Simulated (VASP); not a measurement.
## Ge: 7 runs along one coordinate

System: Ge (Imma, 2 atoms in the cell).
Method: Kohn-Sham DFT of a periodic cell, PBE, VASP PAW PBE potentials, recommended, no spin polarisation (VASP 6.6.1).

The 7 runs differ only in the geometry, by an even scaling of the cell at fixed fractional positions. The structure derives from a Materials Project entry.

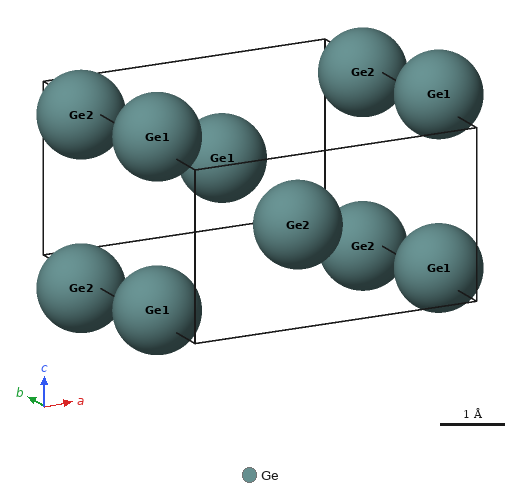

Figure 1. The structure of run 4 (spheres-only view of the cell 2 times as large as that of the calculation, set on its symmetry axes, seen slightly off an axis; atoms are numbered from 1 in the order of the input).

**INCAR of run 4**
```
PREC     = Accurate       # precision mode
ENCUT    = 520            # plane-wave cutoff, eV
EDIFF    = 1E-7           # SCF threshold, eV
ISMEAR   = -1             # smearing method
SIGMA    = 0.05           # smearing width, eV
LREAL    = F              # projectors in reciprocal space
LASPH    = T              # aspherical terms in the spheres
NELM     = 80             # most SCF steps
ALGO     = Normal         # electronic algorithm
ISIF     = 2              # what is computed and relaxed
LWAVE    = F              # write WAVECAR
LCHARG   = F              # write CHGCAR
GGA      = PE             # functional
NBANDS   = 21             # bands
```

**KPOINTS of run 4**
```
Automatic mesh
0
Gamma
  11 11 11
```

**POSCAR of run 4**
```
Ge
1.0
   -2.4958980000      2.6508630000      1.4369470000
    2.4958980000     -2.6508630000      1.4369470000
    2.4958980000      2.6508630000     -1.4369470000
Ge
2
Direct
    0.3140570000      0.0640570000      0.2500000000
    0.6859430000      0.9359430000      0.7500000000
```

Command:
```bash
cat potpaw_PBE.64/Ge_d/POTCAR > POTCAR
mpirun -np 1 vasp_std > vasp.out
```

Lattice vectors (Å) and fractional positions of run 4:
```
  -2.495898    2.650863    1.436947
   2.495898   -2.650863    1.436947
   2.495898    2.650863   -1.436947
Ge  0.314057  0.064057  0.250000
Ge  0.685943  0.935943  0.750000
```

Run 2 has the same physical settings and fractional positions; its lattice vectors (Å) are:
```
  -2.462166    2.615036    1.417526
   2.462166   -2.615036    1.417526
   2.462166    2.615036   -1.417526
```

**Results, with one run withheld**

| run | volume per atom (Å³) | free energy per atom, from the lowest run given (meV) | pressure (GPa) |
| --- | --- | --- | --- |
| 1 | 17.874 | 27.71 | 6.43 |
| 2 | 18.254 | ? | ? |
| 3 | 18.634 | 6.01 | 2.73 |
| 4 | 19.014 | 1.26 | 1.18 |
| 5 | 19.395 | 0.00 | −0.21 |
| 6 | 19.775 | 1.85 | −1.44 |
| 7 | 20.155 | 6.46 | −2.54 |

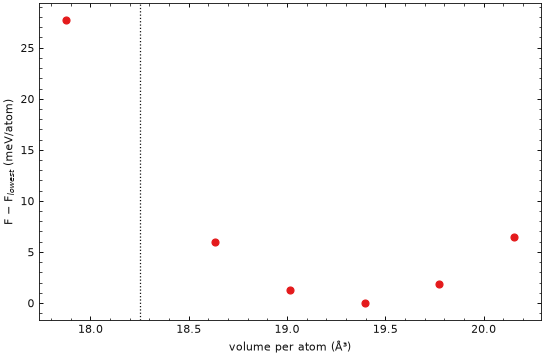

Figure 2. Free energy per atom of the runs given; the dotted line marks run 2.

Estimate the energy of run 2 from the others.

A cubic polynomial in V^(−2/3) (the Birch–Murnaghan form), fitted to the 6 runs given, misses them by under 0.01 meV per atom. With x = V^(−2/3) − 0.13987 Å⁻², it reads F = 0.59419 + 1085.3 x + 4.8103e+05 x² + 1.4922e+06 x³ (meV per atom). At run 2 it gives 14.66 meV per atom, and the run itself gives 14.67. The slope of the fit gives a pressure −dF/dV of 4.54 GPa there, and the run prints 4.48 GPa. The two needn't agree exactly: the fit is approximate, and the printed stress carries an error of its own. The fit has its minimum at 19.352 Å³ per atom, where V d²F/dV² gives 67.4 GPa. Cell shape and fractional positions are held, so this is the stiffness under even scaling; the relaxed bulk modulus wasn't computed.

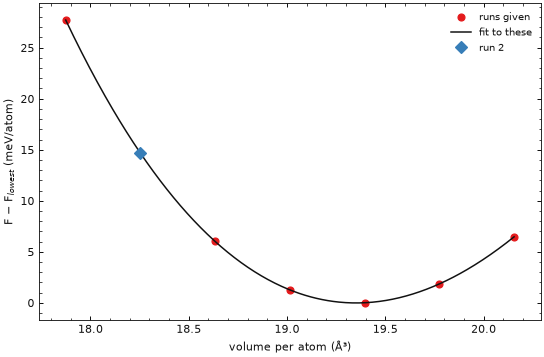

Figure 3. The fit and the withheld run.

**OSZICAR and lines of OUTCAR (run 2)**
```
N       E                     dE             d eps       ncg     rms          rms(c)
DAV:   1     0.172681863553E+03    0.17268E+03   -0.14149E+04 10481   0.383E+03
DAV:   2     0.145959521859E+02   -0.15809E+03   -0.15329E+03  9127   0.585E+02
DAV:   3    -0.793365565847E+01   -0.22530E+02   -0.22336E+02 10268   0.131E+02
DAV:   4    -0.854525460644E+01   -0.61160E+00   -0.61120E+00 10275   0.252E+01
DAV:   5    -0.855410801528E+01   -0.88534E-02   -0.88532E-02 10249   0.328E+00    0.215E+00
DAV:   6    -0.854034354307E+01    0.13764E-01   -0.17778E-02 12409   0.232E+00    0.122E+00
DAV:   7    -0.853438014033E+01    0.59634E-02   -0.13662E-02 12290   0.180E+00    0.109E-01
DAV:   8    -0.853424111034E+01    0.13903E-03   -0.21442E-03 11769   0.821E-01    0.394E-02
DAV:   9    -0.853424537555E+01   -0.42652E-05   -0.67239E-05 11759   0.114E-01    0.119E-02
DAV:  10    -0.853424462787E+01    0.74768E-06   -0.35971E-06 11841   0.226E-02    0.207E-03
DAV:  11    -0.853424429963E+01    0.32825E-06   -0.16321E-07  8639   0.580E-03    0.376E-04
DAV:  12    -0.853424425634E+01    0.43289E-07   -0.39581E-08  6106   0.356E-03
   1 F= -.85342443E+01 E0= -.85312935E+01  d E =-.590148E-02
[... from OUTCAR:]
  free energy    TOTEN  =        -8.53424426 eV
  energy without entropy =       -8.52834277  energy(sigma->0) =       -8.53129351
 E-fermi :   7.0087     XC(G=0): -11.3959     alpha+bet :-12.9175
  free  energy   TOTEN  =        -8.5342442563 eV
  energy  without entropy=       -8.5283427724  energy(sigma->0) =       -8.53129351
```

Wall times with 2 atoms in the input: PBE equation of state (6 runs), 3.6 to 4.2 min each; PBE single point, 4.2 min. They ran on one MPI rank of AMD EPYC 7R43 (Zen 3). Each time covers all that its run computed. The hosts were shared with other jobs, which can slow a run.
